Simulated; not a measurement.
## Run report: SiC, geometry relaxation (part 1 of 3)

The run: geometry relaxation of SiC (slab, 20 atoms in the cell). Method and program: DFT r2SCAN, scalar-relativistic, plane waves, PAW, no spin polarisation.

The structure derives from an entry of the Crystallography Open Database. The input holds or restrains some coordinates. It belongs to a series of runs on one base structure; here: upper atoms moved at random (sigma 0.25 Å), then relaxed.

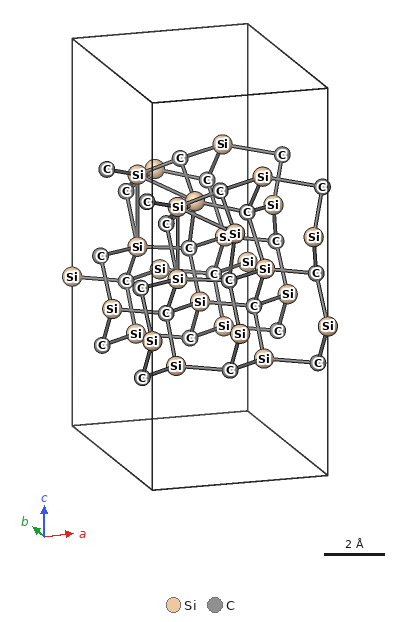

**Figure 1.** The structure as given in the input (ball-and-stick view of the 1 × 2 repeat of the cell, with the vacuum cut short, seen slightly off an axis). An atom can appear more than once, as a periodic image.

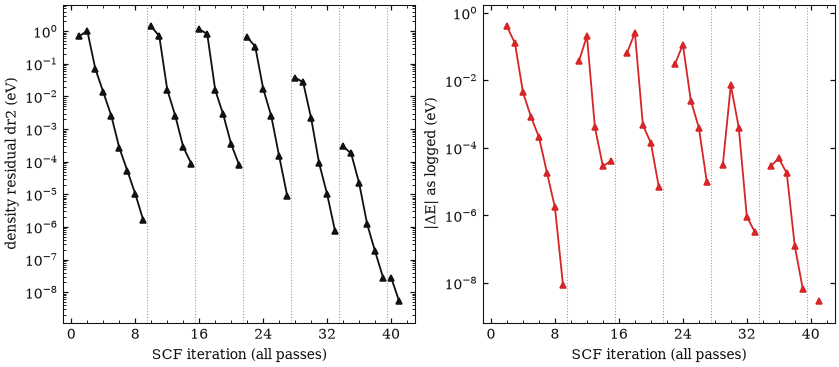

**Figure 2.** Convergence of the self-consistent field: density residual dr2 and size of the energy change against the SCF iteration. Dotted lines part the SCF passes that the log prints in full.

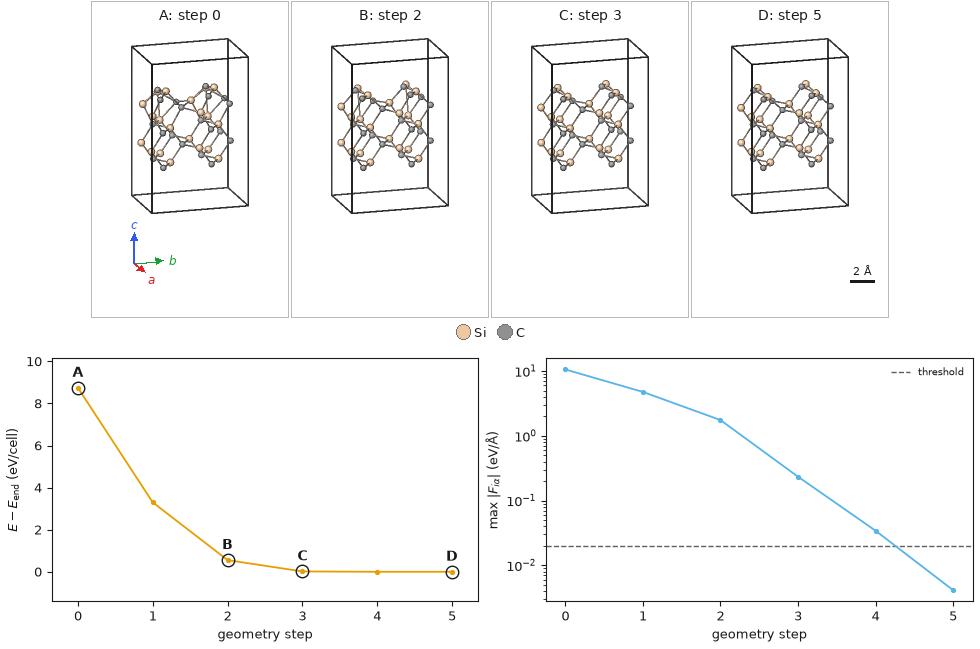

**Figure 3.** Frames of the restrained relaxation (ball-and-stick view of the 1 × 2 repeat of the cell, with the vacuum cut short (origin shifted), seen slightly off an axis) above the curves, on which the letters mark them (the first geometry is step 0 here and step 1 in the log).

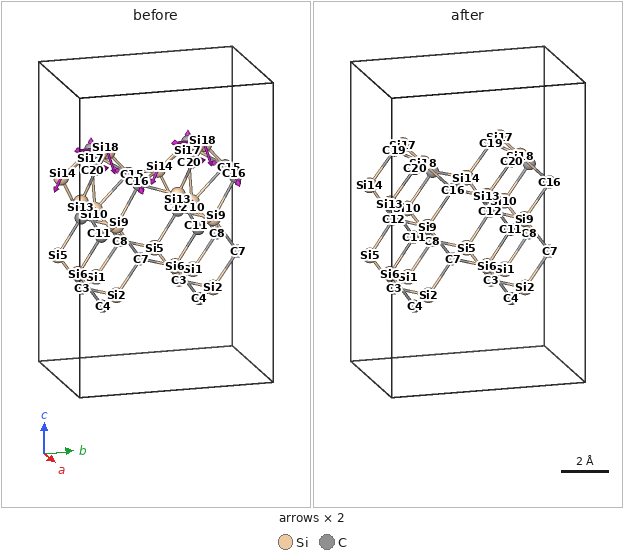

**Figure 4.** Before (left) and after (right) the restrained relaxation, at one scale (ball-and-stick view of the 1 × 2 repeat of the cell, with the vacuum cut short (origin shifted), seen slightly off an axis). The pink arrows give the displacements, magnified 2 times. Si18 moves most: 0.52 Å. Largest moves by element: Si 0.52 Å, C 0.48 Å. The lattice vectors keep their values. Among the contacts that change: Si13–C15 2.305 → 1.874 Å, Si14–Si17 2.357 → 2.786 Å, Si10–Si17 2.550 → 2.862 Å, C16–Si18 2.141 → 1.849 Å. Among the angles that change: Si17–C19–Si18 151.9° → 120.7°, C16–Si18–C19 87.2° → 115.8°, Si10–C15–Si17 77.5° → 98.3°. After 5 geometry steps the energy has fallen by 8.741 eV per cell of the calculation. The largest force component left free by the constraints goes from 11 to 0.0041 eV/Å. (Atoms are counted from 1 in the order of the input.)

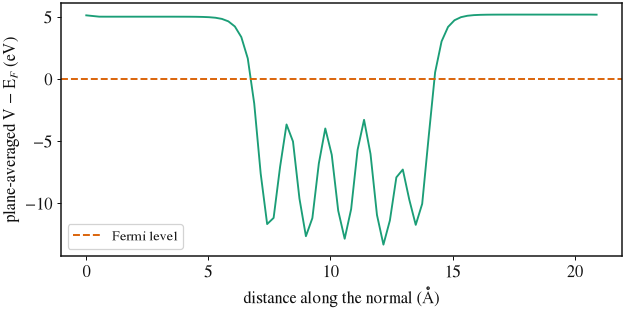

**Figure 5.** Plane average of the electrostatic potential energy of an electron across the cell, from the Fermi level. The vacuum level lies 5.20 eV above the Fermi level on the upper side and 5.03 eV on the lower.

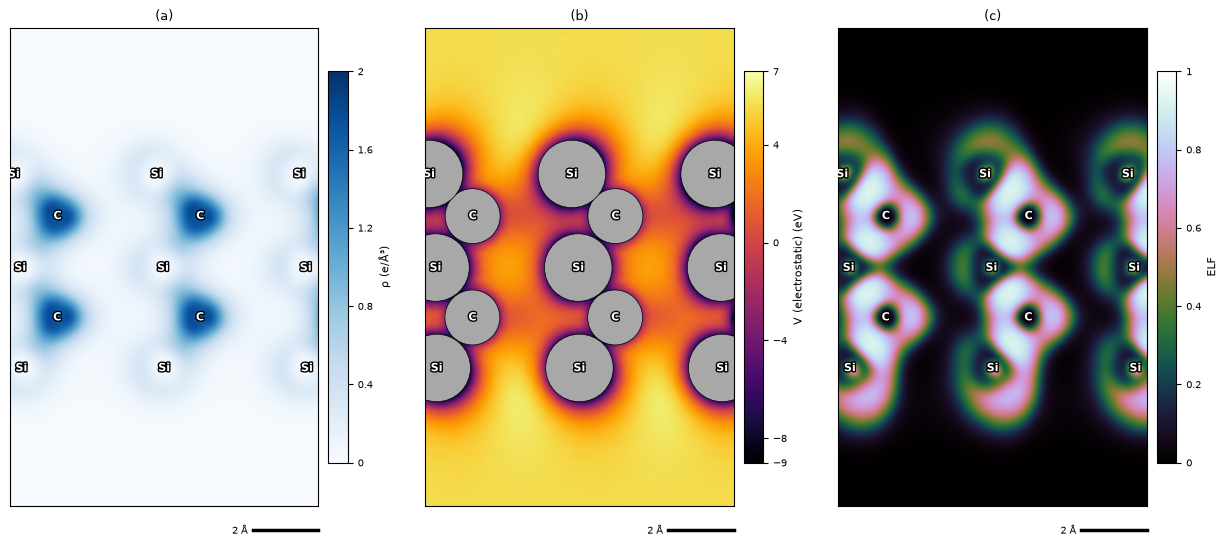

**Figure 6.** (a) valence electron density; (b) electrostatic potential energy of an electron; (c) ELF on the (100) plane of the calculation cell, a cut from vacuum to vacuum. Grey discs, where drawn, cover atomic cores. Si–C (1.85 Å): ρ is about 0.94 e/Å³ halfway; the ELF peaks at about 0.90 between the atoms, as expected for localised, shared-pair bonding. Si–C (1.94 Å): ρ is about 0.81 e/Å³ halfway; the ELF peaks at about 0.90 between the atoms (localised, shared-pair bonding). The density dies away to nearly zero in the vacuum. The fields are those of the smooth PAW valence density.

These pictures come from the run below.

## The input
```yaml
crystal:
  lattice:
    - [6.1607243544, 0.0, 0.0]
    - [0.0, 4.356289968, 0.0]
    - [0.0, 0.0, 21.1607243544]
  atoms:
    - { symbol: Si, position: [0.25, 0.5, 0.3544302111] }
    - { symbol: Si, position: [0.75, 0.5, 0.3544302111] }
    - { symbol: C, position: [0.5, 0.25, 0.3544302111] }
    - { symbol: C, position: [0.0, 0.25, 0.3544302111] }
    - { symbol: Si, position: [0.5, 0.0, 0.4272151056] }
    - { symbol: Si, position: [0.0, 0.0, 0.4272151056] }
    - { symbol: C, position: [0.75, 0.75, 0.4272151056] }
    - { symbol: C, position: [0.25, 0.75, 0.4272151056] }
    - { symbol: Si, position: [0.7556635309, 0.4955582672, 0.5012380403] }
    - { symbol: Si, position: [0.2554841659, 0.4873204432, 0.4970373058] }
    - { symbol: C, position: [-0.0111122428, 0.2434208065, 0.5014404466] }
    - { symbol: C, position: [0.4926176655, 0.2425390748, 0.5019673653] }
    - { symbol: Si, position: [-0.0682034398, 0.0568368235, 0.5718438799] }
    - { symbol: Si, position: [0.4808054811, 0.0410141551, 0.5895183594] }
    - { symbol: C, position: [0.268261002, 0.8257915991, 0.5694945721] }
    - { symbol: C, position: [0.7115966156, 0.7468007468, 0.5814407379] }
    - { symbol: Si, position: [0.24665919, 0.4471275054, 0.6172503642] }
    - { symbol: Si, position: [0.7240773666, 0.4186208468, 0.6566730024] }
    - { symbol: C, position: [0.4677414544, 0.3536034299, 0.6432672415] }
    - { symbol: C, position: [0.0108666558, 0.1829263011, 0.6454055738] }
basis:
  ecutwfc: 500
kpoints:
  mp_grid: { grid: [5, 6, 1] }
hamiltonian:
  xc: r2scan
scf:
  occupations: { method: gaussian, width: 0.05 }
output:
  forces: true
  eigenvalues: true
  write_density: true
  write_potential: true
  elf: true
  volumetric_format: npy
relax:
  adjacent_minimum: "off"
  f_tol: 0.02
  max_steps: 90
  constraints: [{ sites: [0, 1, 2, 3, 4, 5, 6, 7] }]
efield:
  axis: 3
  dipole_correction: true
  ramp_width: 0.04
```

Launch command:
```bash
dft run input.yaml --threads 4 --pin off --max-ram 10240MiB --backend cpu --events-out ev --progress --plain --runs-dir out
```

## Log
```
Engine: dft, x86_64-unknown-linux-gnu
Pseudopotentials: kind: paw
Pseudopotential: Si, paw, valence charge 4, recommended cutoff 500 eV (meta_gga), Si.paw
Pseudopotential: C, paw, valence charge 4, recommended cutoff 500 eV (meta_gga), C.paw
Functional definition: r2SCAN
  parameter k0 = 0.174
  parameter k1 = 0.065
  parameter a1 = 4.9479
  exchange = r2scan_x(k0 = k0, k1 = k1, a1 = a1)
  correlation = r2scan_c
Crystal: 20 atoms, lattice volume = 567.909 Å³
Basis set: ecut = 500 eV, 14397 PW (Γ), exchange–correlation on 180×128×640 points (64 copies of the dense FFT grid, shifted against one another)
Bands: 60, of which v1, the nominal top of the filled ones, is band 40 counted from 1 (39 counted from 0)
Symmetry: 1 space group operations
Space group: P1 (ITA 1), of the structure as read, at distance tolerance 8.3e-5 Å
k-points: 16 of 30 (time reversal used)
Non-local potential: Si, projectors of the file, l = 0: 2, l = 1: 2, l = 2: 2
Non-local potential: C, projectors of the file, l = 0: 2, l = 1: 2, l = 2: 1
PAW form: soft (Blöchl's): semilocal exchange-correlation on the pseudo side does not see the compensation charge
PAW frozen core: Si, regenerated for the run's functional (the file was generated under x = pbe(κ = 0.804, μ = 0.2195149727645171), c = pbe(β = 0.06672455060314922))
PAW frozen core: C, regenerated for the run's functional (the file was generated under x = pbe(κ = 0.804, μ = 0.2195149727645171), c = pbe(β = 0.06672455060314922))
PAW one-centre angular grid: Si, 302 points (default); XC on 160 Gauss nodes
PAW one-centre angular grid: C, 302 points (default); XC on 239 of its mesh's 2573 points in the sphere
Initial density: superposition of atomic densities (neutral atoms: chi_scale 0, normalization atom), corrected by the library's trained network
Initial wavefunctions: pseudopotential atomic-orbital guess
Functional: x = r2scan, c = r2scan; τ floored in thin density (d = 2e-4 eV/Å³)
SCF iter   1: F=—  HF=-8892.152112 eV  |F-HF|=—  |Δ(HF+E_count)|=         —  Δρ=8.10e-3  dr2=7.14e-1  dr2_τ=1.81e0  ethr=1.77e-3  p=0.060 e·Å  D=1.91e-2 V/Å  ΔV_dip=-0.40 eV  dr2_dipole=7.54e-2  V_vac-E_F(+/−)=4.76/5.16 eV  ⟨swp⟩=9.8  Hψ=6114  notcnv=0  defer=153
efield: sawtooth ramp at fractional position 0.9856 (placed from the atoms, in the widest stretch of the axis that holds none; the zero of the levels goes with the place), width 0.0400; the density the first Hamiltonian is built on has a dipole p = 0.060 e·Å; the dipole correction subtracts the counter field D = 1.91e-2 V/Å, which shifts the + side's vacuum level by -0.40 eV against the − side's; the planar-averaged density in the ramp window peaks in size at 2.7e-5 e/Å³
preconditioner: auto → LDOS  [metal: Δε(μ)=0.038 eV  Ē_g=11.018 eV  σ=0.050 eV  W_gap=0.36  n_scr=72 (ndim 8)  ℏωp=13.9 eV  f_vac=0.535  D(μ)=4.04/eV (n_scr^D=12)  β→1.0]
SCF iter   2: F=—  HF=-8892.549285 eV  |F-HF|=—  |Δ(HF+E_count)|=   3.97e-1  Δρ=7.39e-3  dr2=1.02e0  dr2_τ=2.51e-2  ethr=8.92e-4  p=-0.037 e·Å  D=-1.19e-2 V/Å  ΔV_dip=0.25 eV  dr2_dipole=2.12e-1  V_vac-E_F(+/−)=4.82/4.57 eV  ⟨swp⟩=3.0  Hψ=1783  notcnv=0  defer=247
SCF iter   3: F=—  HF=-8892.423642 eV  |F-HF|=—  |Δ(HF+E_count)|=   1.26e-1  Δρ=1.97e-3  dr2=7.08e-2  dr2_τ=1.06e-3  ethr=8.92e-4  p=0.047 e·Å  D=1.51e-2 V/Å  ΔV_dip=-0.32 eV  dr2_dipole=2.29e-2  V_vac-E_F(+/−)=4.80/5.11 eV  ⟨swp⟩=2.9  Hψ=1261  notcnv=0  defer=247
SCF iter   4: F=—  HF=-8892.419199 eV  |F-HF|=—  |Δ(HF+E_count)|=   4.44e-3  Δρ=7.79e-4  dr2=1.35e-2  dr2_τ=1.48e-4  ethr=8.85e-5  p=0.034 e·Å  D=1.09e-2 V/Å  ΔV_dip=-0.23 eV  dr2_dipole=4.76e-3  V_vac-E_F(+/−)=4.82/5.05 eV  ⟨swp⟩=2.6  Hψ=1318  notcnv=0  defer=247
SCF iter   5: F=—  HF=-8892.418356 eV  |F-HF|=—  |Δ(HF+E_count)|=   8.42e-4  Δρ=3.73e-4  dr2=2.56e-3  dr2_τ=3.12e-5  ethr=1.68e-5  p=0.030 e·Å  D=9.49e-3 V/Å  ΔV_dip=-0.20 eV  dr2_dipole=8.07e-4  V_vac-E_F(+/−)=4.83/5.04 eV  ⟨swp⟩=2.1  Hψ=1309  notcnv=0  defer=247
SCF iter   6: F=—  HF=-8892.418149 eV  |F-HF|=—  |Δ(HF+E_count)|=   2.08e-4  Δρ=1.54e-4  dr2=2.67e-4  dr2_τ=4.27e-6  ethr=3.19e-6  p=0.026 e·Å  D=8.21e-3 V/Å  ΔV_dip=-0.17 eV  dr2_dipole=1.90e-5  V_vac-E_F(+/−)=4.84/5.01 eV  ⟨swp⟩=2.1  Hψ=1099  notcnv=0  defer=247
SCF iter   7: F=—  HF=-8892.418130 eV  |F-HF|=—  |Δ(HF+E_count)|=   1.86e-5  Δρ=6.38e-5  dr2=5.37e-5  dr2_τ=1.16e-6  ethr=3.34e-7  p=0.025 e·Å  D=7.92e-3 V/Å  ΔV_dip=-0.17 eV  dr2_dipole=4.69e-6  V_vac-E_F(+/−)=4.84/5.01 eV  ⟨swp⟩=2.7  Hψ=1385  notcnv=0  defer=247
SCF iter   8: F=—  HF=-8892.418128 eV  |F-HF|=—  |Δ(HF+E_count)|=   1.73e-6  Δρ=2.83e-5  dr2=1.03e-5  dr2_τ=8.32e-8  ethr=6.71e-8  p=0.025 e·Å  D=7.93e-3 V/Å  ΔV_dip=-0.17 eV  dr2_dipole=1.39e-6  V_vac-E_F(+/−)=4.84/5.01 eV  ⟨swp⟩=2.2  Hψ=1224  notcnv=0  defer=247
SCF iter   9: F=-8892.418127 eV  HF=-8892.418128 eV  |F-HF|=9.82e-7  |Δ(HF+E_count)|=   8.96e-9  Δρ=1.25e-5  dr2=1.62e-6  dr2_τ=3.01e-8  ethr=1.25e-8  p=0.025 e·Å  D=7.97e-3 V/Å  ΔV_dip=-0.17 eV  dr2_dipole=3.51e-9  V_vac-E_F(+/−)=4.84/5.01 eV  ⟨swp⟩=34.0  Hψ=12613  notcnv=0
SCF 1 converged in 9 iterations: F = -8892.418127 eV  dr2 = 1.62e-6
  greatest PAW one-centre occupation: 0.724 electrons in one spin orbital (limit 2), on the C atom at site 18 (counted from 0), in its partial waves of l = 0
relax step   1: F+E_penalty+E_count = -8892.41812736 eV  Δ(F+E_penalty+E_count) = +0.000e0 eV  max|allowed force component| = 1.059e1 eV/Å  Δτ_max = 0.0000 Å  (9 SCF iters, dr2 threshold 1.00e-5 eV, accepted)
Initial density: handed on by an earlier stage of this run
Initial wavefunctions: those handed on with the density
iter 1 solved again at ethr=1.73e-3 eV; its pass at ethr=3.10e-3 eV (dr2=1.39e0 eV) is discarded
```

The r2SCAN relaxation behind this (20 atoms in its input) took 5.8 min on 4 threads of Intel Xeon Platinum 8259CL (Skylake/Cascade Lake), with a peak memory of 2.4 GiB. The host was shared, and the program was a development build.
